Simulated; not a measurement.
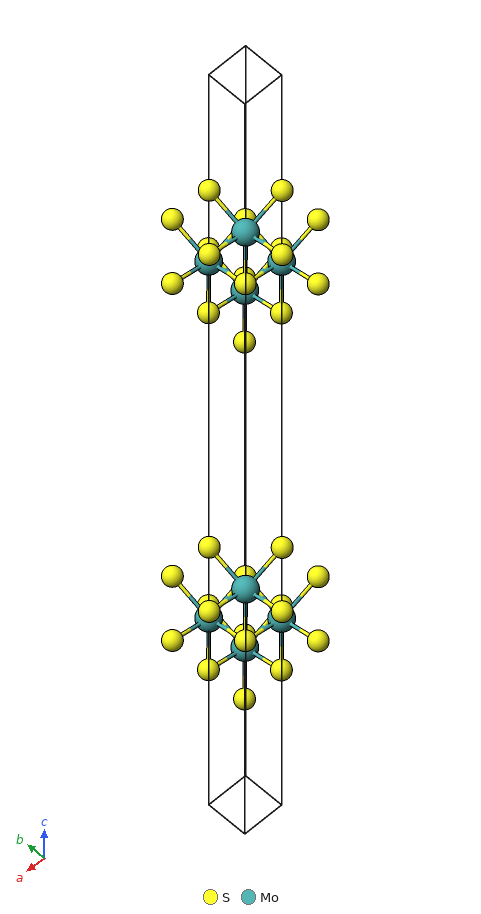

We look at a ball-and-stick model of the crystal from a general direction. The parallelepiped is the simulation cell. Atoms of adjacent cells appear where they bond to atoms in the box.

- The compound is MoS2.
- It has 6 atoms to the cell (2 Mo, 4 S).
- S is linked to three Mo in a trigonal pyramidal arrangement. Around each Mo lie six S in a trigonal prismatic arrangement. Some metal-metal contacts may not be counted.
- The contacts within bonding distance build MoS2 layers parallel to (001).

The structure comes from a structure based on an entry of the Materials Project, from which, or from its relaxed cell, a slab was cut. Earlier steps of the study may have refined or changed the cell and positions. It was the input of a calculation with the program.

Cost: the PBEsol single point behind this (6 atoms in its input) took 14 s on one thread of AMD EPYC 7R43 (Zen 3), with a peak memory of 0.52 GiB. The host was shared, and the program was a development build.
